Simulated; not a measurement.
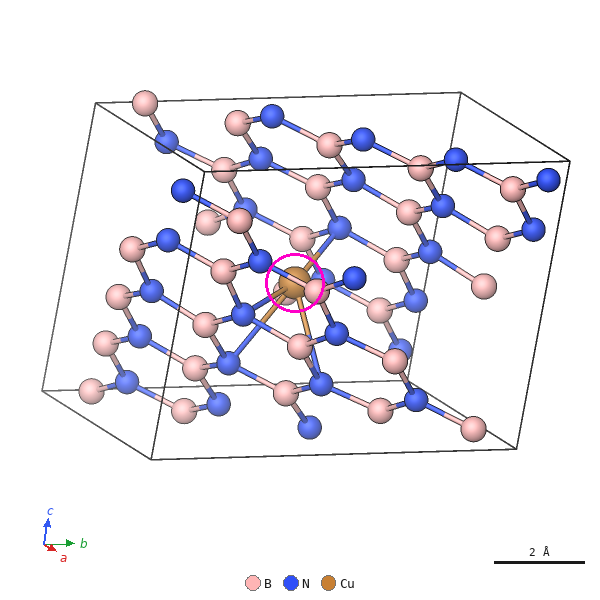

We look at a ball-and-stick model of the crystal from a general direction. The supercell is outlined; an atom on or near a face, edge or corner is repeated at each equivalent position. The host is BN, in a cell of 48 sites, and the cell carries a charge of +1. A ring marks the defect's site.

> Identify the point defect.

An interstitial copper atom. It is bonded to four N at about 1.9 to 2.4 Å. Some metal-metal contacts may not be counted.

Setup: DFT PBE+D3(BJ), scalar-relativistic, plane waves, PAW; a cutoff energy of 420 eV, the zone sampled with 2×2×2 points, Gaussian smearing of 0.01 eV, collinear spins.

> Does the calculation give a net moment?

No net moment in this solution.

The atoms were relaxed in the host's cell with the program, DFT PBE+D3(BJ), scalar-relativistic, plane waves, PAW.

A run of the PBE+D3(BJ) relaxation behind this (49 atoms in its input) needed 13 min of wall time on 4 threads of Arm Neoverse V1, with a peak memory of 1.8 GiB. The machine was shared, and the program was a development build.
